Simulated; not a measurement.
# Al3Ni2: what the fields show

Input

```
crystal:
  lattice:
    - [3.9941957288, 0.0, 0.0]
    - [-1.9970978644, 3.4590749688, 0.0]
    - [0.0, 0.0, 4.880862]
  atoms:
    - { symbol: Ni, position: [0.6666666667, 0.3333333333, 0.853428], spin: 1.0 }
    - { symbol: Ni, position: [0.3333333333, 0.6666666667, 0.146572], spin: 1.0 }
    - { symbol: Al, position: [0.6666666667, 0.3333333333, 0.351917] }
    - { symbol: Al, position: [0.3333333333, 0.6666666667, 0.648083] }
    - { symbol: Al, position: [0.0, 0.0, 0.0] }
hamiltonian:
  xc: pbesol
  pseudopotentials: { kind: paw }
  dispersion: d4
magnetization:
  spin_polarized: true
kpoints:
  mp_grid: { grid: [8, 8, 6] }
scf:
  occupations: { method: fermi_dirac, width: 0.05 }
output:
  forces: true
  stress: true
  eigenvalues: true
  write_density: true
  write_potential: true
  elf: true
  volumetric_format: npy
relax:
  f_tol: 0.01
  max_steps: 40
  cell: { stress_tol: 0.05 }
```

Command:

```sh
dft run input.yaml --threads 2 --pin off --max-ram 5632MiB --backend cpu --events-out ev --progress --plain --runs-dir out
```

Below, planes, directions and counts refer to the conventional cell (a = 3.97 Å, b = 3.97 Å, c = 4.85 Å, α = 90.00°, β = 90.00°, γ = 120.00°).

The fields are those of the run's last geometry, not of the input's.

Space group P-3m1; a cell that goes back to a database of computed crystals (as listed there, or changed since), not necessarily the ambient phase; the program warned that a starting moment wasn't kept; spin-polarised, but the moments vanished.

Level of theory: Kohn-Sham DFT of a periodic cell, PBEsol with D4, built-in PAW.

In a PAW calculation such maps are meaningful between the atoms, not at the nuclei.

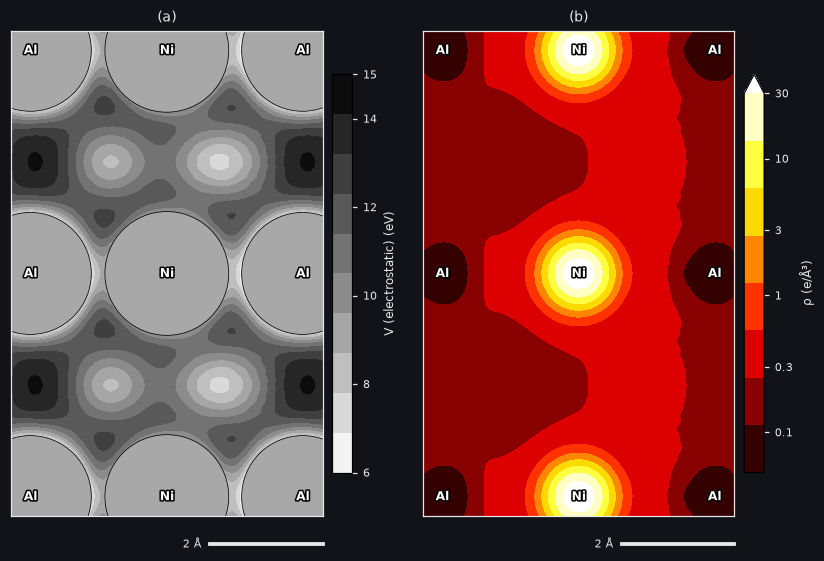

Figure 1. (a) electrostatic potential energy of an electron; (b) valence charge density (pseudo) on the (11̄0) plane of the conventional cell. Grey discs cover the atomic cores in the potential map.

**Read the bonding off the picture.**

The plane passes through Ni and Al nuclei.
Al–Ni (2.43 Å): ρ at the midpoint is about 0.38 e/Å³.
Between the atoms the lowest density in this plane is 0.13 e/Å³.
Outside the cores the potential energy rises away from the atoms and is highest about 1.6 Å from the nearest atoms; its zero is arbitrary.

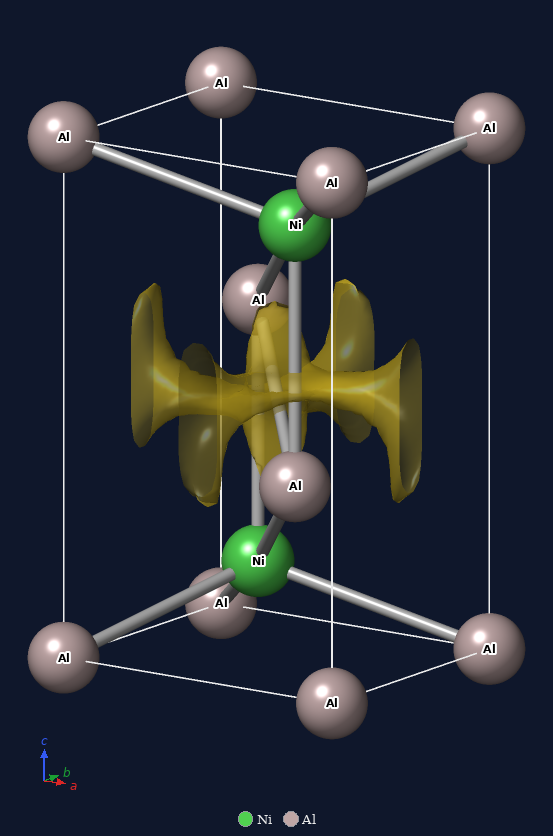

Figure 2. Isosurface of the electron localisation function at 0.65 (yellow), seen slightly off an axis. Only the valence region is drawn (cores and ρ < 0.01 e/Å³ removed). Sticks mark near contacts.

**What do the ELF domains correspond to?**

The surface consists of sheets that run through the cell in two directions, counted in one cell of 5 atoms. Any copies at cell faces, edges or corners count once.


Al–Ni (2.40 Å): the ELF is about 0.40 at the midpoint. Ni–Ni (2.69 Å): the ELF is about 0.30 at the midpoint.

**Does the calculation give a band gap?**

It is metallic or semimetallic at this level of theory: no gap opens.

Cost: the PBEsol+D4 cell relaxation behind this (5 atoms in its input) took 17 s (wall time) on 2 threads of Intel Xeon 6975P-C (Granite Rapids), with a peak memory of 0.51 GiB. The host was shared, and the program was a development build.
